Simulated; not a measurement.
## Geometry relaxation of GdGa17N18 (part 1 of 4)

System: GdGa17N18 (defect cell, 36 atoms in the cell).
Method: DFT PBEsol, scalar-relativistic, plane waves, PAW, spin-polarised.

The structure derives from a Materials Project entry. It belongs to a series of runs on one base structure; here: Gd_Ga, charge +0, atoms relaxed at the host's cell. Figures and captions count atoms from 1; the log counts them from 0 in places.

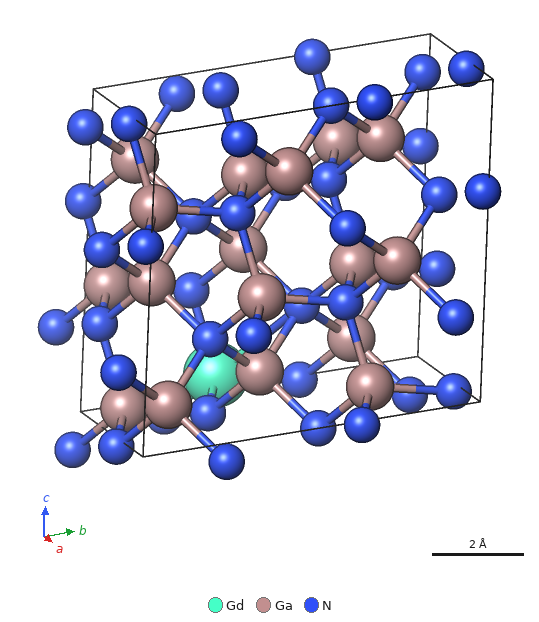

The structure as given in the input (ball-and-stick view of the cell of the calculation, seen slightly off an axis; bonded neighbours outside the cell are drawn too). An atom can appear more than once, as a periodic image.

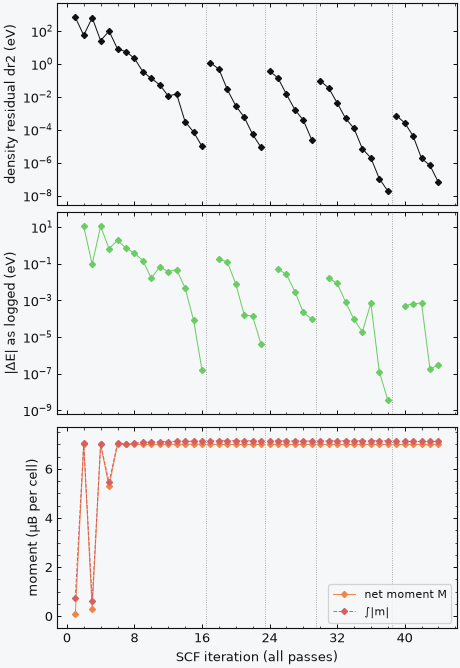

Convergence of the self-consistent field: density residual dr2, size of the energy change and magnetic moment against the SCF iteration. The dotted lines part the SCF passes of the relaxation: geometry steps, rejected trials and re-solves on a re-selected basis. The 5 passes take 6 to 16 iterations each, 44 in all. The net moment goes from 0.1 to 7.0 μB per cell.

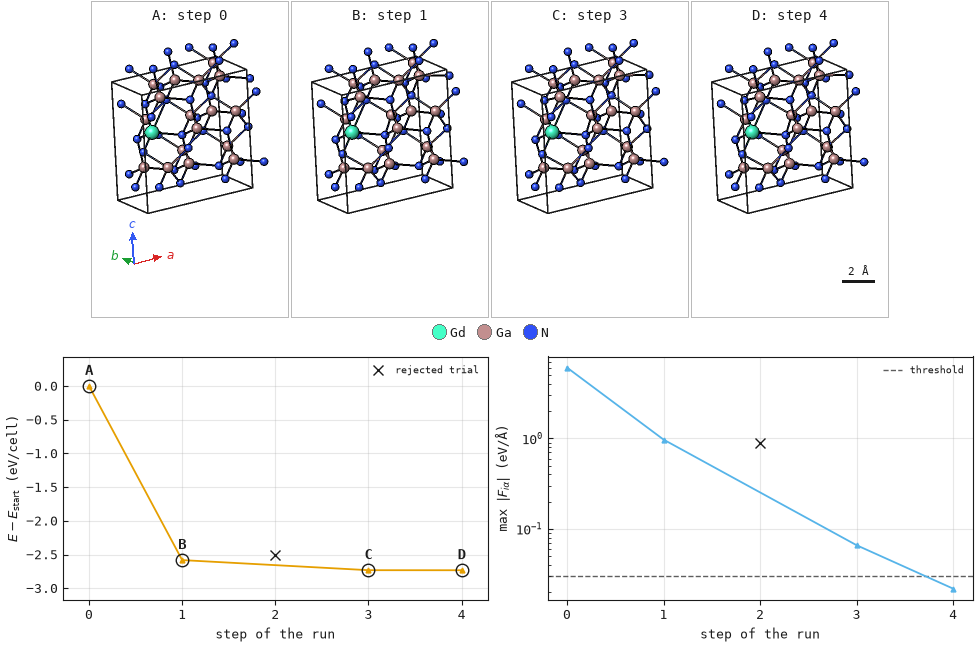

Frames of the relaxation (ball-and-stick view of the cell of the calculation (origin shifted), with bonded neighbours outside it, seen slightly off an axis) above the curves, on which the letters mark them (the first geometry is step 0 here and step 1 in the log).

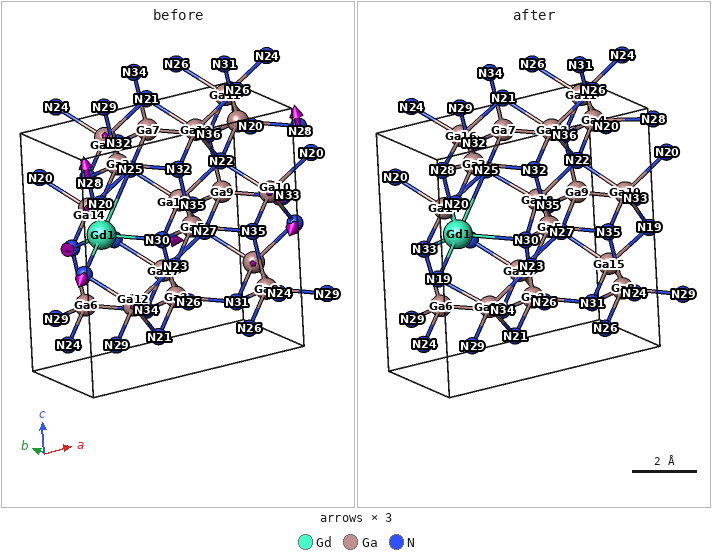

Before (left) and after (right) the relaxation, at one scale (ball-and-stick view of the cell of the calculation (origin shifted), with bonded neighbours outside it, seen slightly off an axis). The pink arrows give the displacements, magnified 3 times. The energy falls by 2.733 eV per cell of the calculation in 4 geometry steps. The largest force component goes from 6.1 to 0.022 eV/Å. The line search rejected the trial step at point 2 (counted from 0) and went back. The largest moves, 0.24 Å, are those of N28, N30 and N33. Largest moves by element: N 0.24 Å, Ga 0.07 Å, Gd 0.03 Å. The cell stays as it was. Distances before and after: Gd1–N19 1.953 → 2.202 Å, Gd1–N28 1.946 → 2.176 Å, Gd1–N25 3.232 → 3.164 Å, Ga2–N29 1.946 → 1.898 Å. Among the angles that change: Gd1–N28–Ga2 109.8° → 103.8°, N30–Ga3–N31 109.8° → 104.0°, Ga2–N28–Ga16 109.2° → 114.7°. (Atoms are counted from 1 in the order of the input.)

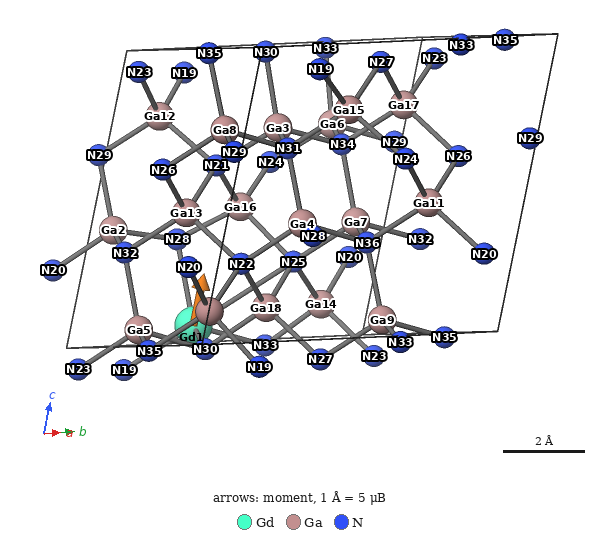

Magnetic moments of the sites as orange arrows (ball-and-stick view of the cell of the calculation, seen at an oblique angle; bonded neighbours outside the cell are drawn too; atoms are numbered from 1 in the order of the input); small moments hardly show. The run is collinear, so the axis drawn is arbitrary. Site moments: Gd1 (6.71 μB). They are counted near the atoms and needn't add up to the moment of the cell.

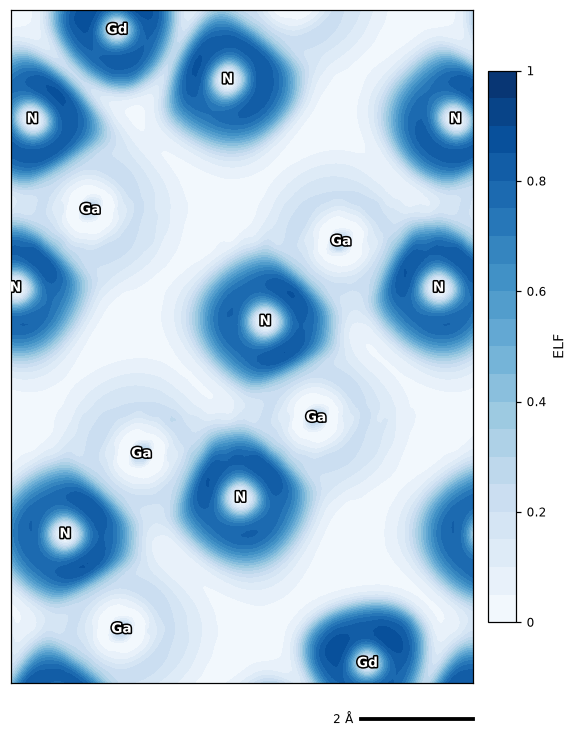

Electron localisation function on the (011̄) plane of the calculation cell. The section cuts through Gd, Ga and N sites. Ga–N (1.92 Å): the ELF is about 0.45 at the midpoint. Gd–N (2.20 Å): the ELF peaks at about 0.85 in the valence shell of N, 0.6 Å from its nucleus, and drops to about 0.25 between the two atoms. Ga–N (1.95 Å): the ELF is about 0.50 at the midpoint. The strong features right at Gd lie inside the PAW spheres (semicore, d or f shells) and say nothing about bonding. The fields are those of the smooth PAW valence density.

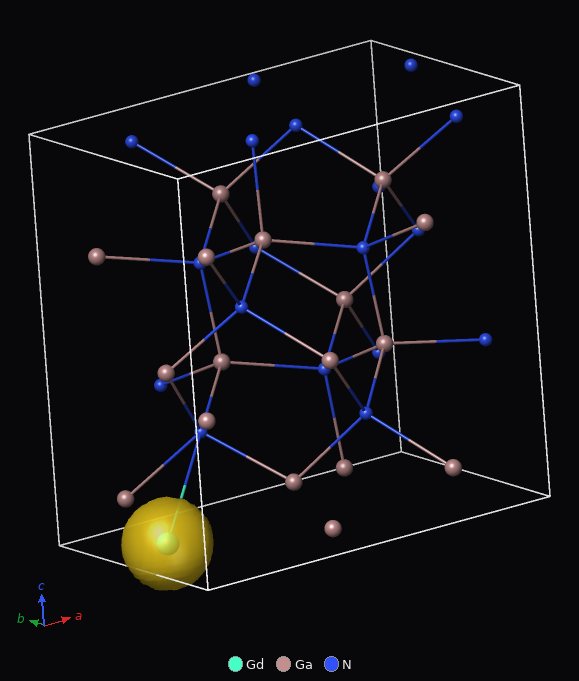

Isosurface of the magnetisation density (up minus down) at +0.3 e/Å³ (yellow), seen slightly off an axis. Sticks mark near contacts. The outline is the calculation cell. The spin density sits on Gd: +6.7 μB in one cell of 36 atoms: a single local moment. The cell of the calculation (36 atoms) carries 7.0 μB net.

These pictures come from the run below.

### Input
```yaml
crystal:
  lattice:
    - [4.7742025077, 2.756387103, -5.1851997656]
    - [0.0, -5.512774206, -5.1851997656]
    - [-4.7742025077, 2.756387103, -5.1851997656]
  atoms:
    - { symbol: Gd, position: [0.0558306322, 0.3891639655, 0.0558306322], spin: 7.0 }
    - { symbol: Ga, position: [0.0558306322, 0.0558306322, 0.3891639655] }
    - { symbol: Ga, position: [0.3891639655, 0.3891639655, 0.7224972988] }
    - { symbol: Ga, position: [0.7224972988, 0.3891639655, 0.3891639655] }
    - { symbol: Ga, position: [0.3891639655, 0.0558306322, 0.0558306322] }
    - { symbol: Ga, position: [0.0558306322, 0.7224972988, 0.7224972988] }
    - { symbol: Ga, position: [0.3891639655, 0.7224972988, 0.3891639655] }
    - { symbol: Ga, position: [0.7224972988, 0.0558306322, 0.7224972988] }
    - { symbol: Ga, position: [0.7224972988, 0.7224972988, 0.0558306322] }
    - { symbol: Ga, position: [0.7780528544, 0.1113861877, 0.1113861877] }
    - { symbol: Ga, position: [0.7780528544, 0.7780528544, 0.4447195211] }
    - { symbol: Ga, position: [0.1113861877, 0.1113861877, 0.7780528544] }
    - { symbol: Ga, position: [0.4447195211, 0.1113861877, 0.4447195211] }
    - { symbol: Ga, position: [0.1113861877, 0.7780528544, 0.1113861877] }
    - { symbol: Ga, position: [0.7780528544, 0.4447195211, 0.7780528544] }
    - { symbol: Ga, position: [0.1113861877, 0.4447195211, 0.4447195211] }
    - { symbol: Ga, position: [0.4447195211, 0.7780528544, 0.7780528544] }
    - { symbol: Ga, position: [0.4447195211, 0.4447195211, 0.1113861877] }
    - { symbol: "N", position: [0.9302804789, 0.2636138123, 0.9302804789] }
    - { symbol: "N", position: [0.9302804789, 0.9302804789, 0.2636138123] }
    - { symbol: "N", position: [0.2636138123, 0.2636138123, 0.5969471456] }
    - { symbol: "N", position: [0.5969471456, 0.2636138123, 0.2636138123] }
    - { symbol: "N", position: [0.2636138123, 0.9302804789, 0.9302804789] }
    - { symbol: "N", position: [0.9302804789, 0.5969471456, 0.5969471456] }
    - { symbol: "N", position: [0.2636138123, 0.5969471456, 0.2636138123] }
    - { symbol: "N", position: [0.5969471456, 0.9302804789, 0.5969471456] }
    - { symbol: "N", position: [0.5969471456, 0.5969471456, 0.9302804789] }
    - { symbol: "N", position: [0.9858360345, 0.3191693678, 0.3191693678] }
    - { symbol: "N", position: [0.9858360345, 0.9858360345, 0.6525027012] }
    - { symbol: "N", position: [0.3191693678, 0.3191693678, 0.9858360345] }
    - { symbol: "N", position: [0.6525027012, 0.3191693678, 0.6525027012] }
    - { symbol: "N", position: [0.3191693678, 0.9858360345, 0.3191693678] }
    - { symbol: "N", position: [0.9858360345, 0.6525027012, 0.9858360345] }
    - { symbol: "N", position: [0.3191693678, 0.6525027012, 0.6525027012] }
    - { symbol: "N", position: [0.6525027012, 0.9858360345, 0.9858360345] }
    - { symbol: "N", position: [0.6525027012, 0.6525027012, 0.3191693678] }
  host:
    lattice:
      - [3.1828016718, 0.0, 0.0]
      - [-1.5914008359, 2.756387103, 0.0]
      - [0.0, 0.0, 5.1851997656]
    atoms:
      - { symbol: Ga, position: [0.6666666667, 0.3333333333, 0.4991747701] }
      - { symbol: Ga, position: [0.3333333333, 0.6666666667, 0.9991747701] }
      - { symbol: "N", position: [0.6666666667, 0.3333333333, 0.8758252299] }
      - { symbol: "N", position: [0.3333333333, 0.6666666667, 0.3758252299] }
basis:
  ecutwfc: 420
  xc_grid: 2
kpoints:
  mp_grid: { grid: [2, 2, 2], shift: [0.5, 0.5, 0.5] }
hamiltonian:
  xc: pbesol
scf:
  occupations: { method: gaussian, width: 0.02 }
  lower_state_search: "off"
output:
  forces: true
  stress: false
  eigenvalues: true
  populations: true
  hubbard: { sites: [{ species: Gd, l: f }] }
  charged_corrections: { defect_position: [0.05583063, 0.38916397, 0.05583063] }
  write_density: true
  write_potential: true
  elf: true
  volumetric_format: npy
magnetization:
  spin_polarized: true
relax:
  adjacent_minimum: "off"
  f_tol: 0.03
  max_steps: 40
```

Launched with:
```bash
dft run input.yaml --threads 8 --pin off --max-ram 16384MiB --backend cpu --events-out ev --progress --plain --runs-dir out
```

### Output
```
Gd: projections on atomic orbitals take those of the free atom [Kr 4d10] 4f7 5s2 5p6 5d1 6s2, of charge +0.00 (hamiltonian.pseudopotentials.projection_atoms); the dataset's partial waves leave at most 2.5e-4 of an orbital's norm unspanned inside its sphere
Engine: dft, aarch64-unknown-linux-gnu
Pseudopotentials: kind: paw
Pseudopotential: Gd, paw, valence charge 18, recommended cutoff 420 eV (normal), Gd.paw
Pseudopotential: Ga, paw, valence charge 13, recommended cutoff 420 eV (normal), Ga.paw
Pseudopotential: N, paw, valence charge 5, recommended cutoff 420 eV (normal), N.paw
Functional definition: PBEsol
  exchange = pbesol_x
  correlation = pbesol_c
Crystal: 36 atoms, lattice volume = 409.409 Å³
Basis set: ecut = 420 eV, 7985 PW (Γ), exchange–correlation on 108×108×108 points (8 copies of the dense FFT grid, shifted against one another)
Bands: 204, of which v1, the nominal top of the filled ones, is band 165 counted from 1 (164 counted from 0)
Symmetry: 6 space group operations
Space group: R3m (ITA 160), of the structure as read, at distance tolerance 7.4e-5 Å
Magnetic group: BNS 160.65 (UNI 1295), of the structure as read, at distance tolerance 7.4e-5 Å
k-points: 2 of 8 (time reversal used)
Non-local potential: Gd, projectors of the file, l = 0: 3, l = 1: 2, l = 2: 2, l = 3: 3
Non-local potential: Ga, projectors of the file, l = 0: 2, l = 1: 2, l = 2: 3, l = 3: 1
Non-local potential: N, projectors of the file, l = 0: 2, l = 1: 2, l = 2: 1
PAW form: soft (Blöchl's): semilocal exchange-correlation on the pseudo side does not see the compensation charge
PAW frozen core: Gd, regenerated for the run's functional, and the local potential with it (the file was generated under x = pbe(κ = 0.804, μ = 0.2195149727645171), c = pbe(β = 0.06672455060314922))
PAW frozen core: Ga, regenerated for the run's functional, and the local potential with it (the file was generated under x = pbe(κ = 0.804, μ = 0.2195149727645171), c = pbe(β = 0.06672455060314922))
PAW frozen core: N, regenerated for the run's functional, and the local potential with it (the file was generated under x = pbe(κ = 0.804, μ = 0.2195149727645171), c = pbe(β = 0.06672455060314922))
PAW one-centre angular grid: Gd, 590 points (default); XC on 64 Gauss nodes
PAW one-centre angular grid: Ga, 590 points (default); XC on 64 Gauss nodes
PAW one-centre angular grid: N, 110 points (default); XC on 64 Gauss nodes
Initial density: superposition of atomic densities (chi_scale 0.1, normalization cell, long waves kept (reshape's long-wave potential 0.13 eV rms))
Starting moments: Σ|m| = 7 μB on 1 of 36 sites
Initial wavefunctions: pseudopotential atomic-orbital guess
Functional: x = pbesol(κ = 0.804, μ = 0.12345679012345678), c = pbesol(β = 0.046)
```

Time and hardware: the PBEsol relaxation behind this (36 atoms in its input) took 65 s of wall time on 8 threads of Arm Neoverse V2, with a peak memory of 1.9 GiB. The machine was shared, so the time is rough. The program was a development build.
